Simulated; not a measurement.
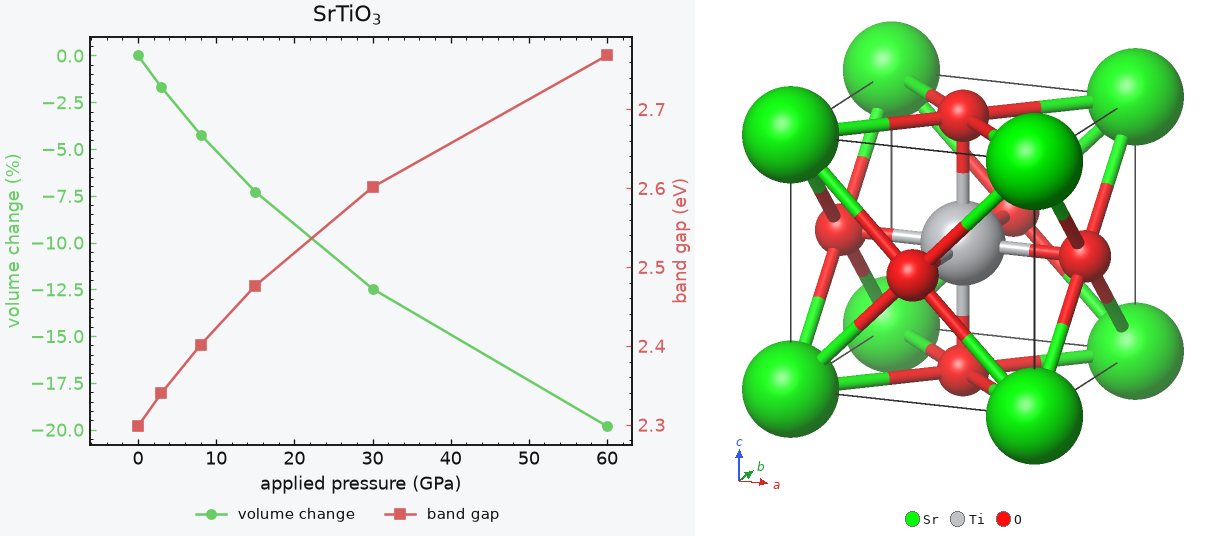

The plot gives the computed volume change and band gap against applied pressure for SrTiO₃, space group Pm-3m (No. 221). The conventional cell is drawn beside the plot.

Cell as given: a = 3.947 Å, b = 3.947 Å, c = 3.947 Å, α = 90.00°, β = 90.00°, γ = 90.00°; 5 atoms.

Calculation: volume, enthalpy and cell of a crystal along a series of hydrostatic pressures at zero temperature, keeping its symmetry; changes are against the given cell; the k mesh follows the cell and the gap; plane waves with PAW datasets, Γ-centred k mesh. Level: PBE, no spin polarisation. Hubbard U_eff: Ti d 4 eV.

- wave cutoff: 420 eV
- occupations: Gaussian
- k mesh at zero pressure: 8×8×8
- smearing width at zero pressure: 0.02 eV

The point at applied pressure −3 GPa is left out of the plot. What does the calculation give there?

```tsv
applied pressure (GPa)	volume change (%)	band gap (eV)
-3	1.91	2.252
```

Timing: 7 timed runs behind this (inputs of 5 atoms) took 12 to 21 s of wall time each (median 15 s), on one thread of Arm Neoverse V2 or Intel Xeon 6975P-C (Granite Rapids). Among them: PBE+U cell relaxation, 16 s. The hosts were shared with other jobs. The program was a development build.
